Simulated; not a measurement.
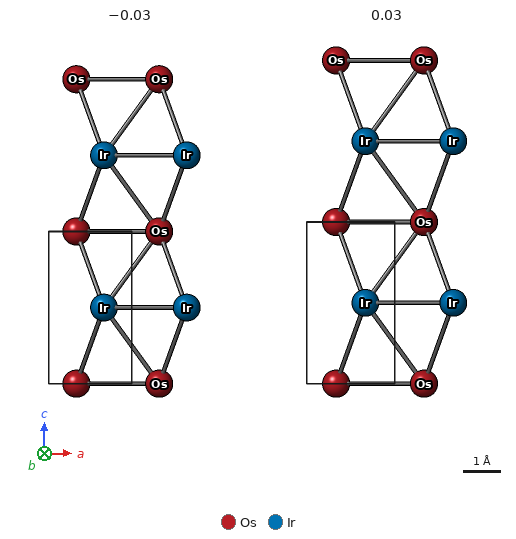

Crystalline IrOs (set up in P-6m2), under equal strain along all axes (cell held, atoms fixed by symmetry), with energies (extrapolated to zero smearing) counted from the relaxed crystal, which is the row at zero. The picture shows the first and the last member. The picture is a ball-and-stick view of the cell of the calculation, repeated 2 × 1 × 2 with one cell outlined, seen along the b axis.

Computed with an electronic-structure code: DFT r2SCAN, scalar-relativistic, plane waves, PAW. Settings: plane-wave cutoff 500 eV; k-point mesh 18 × 18 × 10; occupations gaussian; smearing width 0.1 eV; no spin polarisation.

```json
{"strain": "−0.03", "energy (meV/atom)": "161.89", "a (Å)": "2.653", "c (Å)": "4.225"}
{"strain": "−0.02", "energy (meV/atom)": "69.08", "a (Å)": "2.680", "c (Å)": "4.269"}
{"strain": "−0.01", "energy (meV/atom)": "16.55", "a (Å)": "2.707", "c (Å)": "4.312"}
{"strain": "0.0", "energy (meV/atom)": "0.00", "a (Å)": "2.735", "c (Å)": "4.356"}
{"strain": "0.01", "energy (meV/atom)": "?", "a (Å)": "?", "c (Å)": "?"}
{"strain": "0.02", "energy (meV/atom)": "59.43", "a (Å)": "2.789", "c (Å)": "4.443"}
{"strain": "0.03", "energy (meV/atom)": "128.54", "a (Å)": "2.817", "c (Å)": "4.486"}
```

Question: One row is withheld. What does the calculation give there?

Answer: A parabola through three neighbouring rows (0.0, 0.02, 0.03) gives, with Lagrange weights, (0.3333)(0.00) + (1.0000)(59.43) + (−0.3333)(128.54) = 16.59 meV/atom. The calculation gives 15.49 meV/atom (a = 2.762 Å, c = 4.399 Å). The estimate is 1.10 meV/atom too high. From the first member to the last: Os–Os 2.653 → 2.817 Å, Ir–Ir 2.653 → 2.817 Å, Ir–Os 2.609 → 2.771 Å.

The whole series:

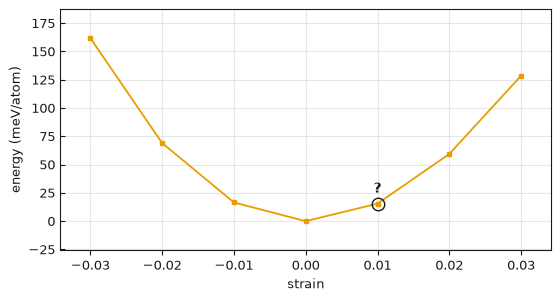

Time and hardware: 7 of the runs behind this (r2SCAN single point; inputs of 2 atoms) needed 23 to 36 s of wall time each (median 30 s), on one thread (processor not recorded). Launch command of the longest: `dft run input.yaml --threads 1 --pin off --max-ram 1331MiB --backend cpu --events-out ev --progress --plain --runs-dir out`. The program was a development build.
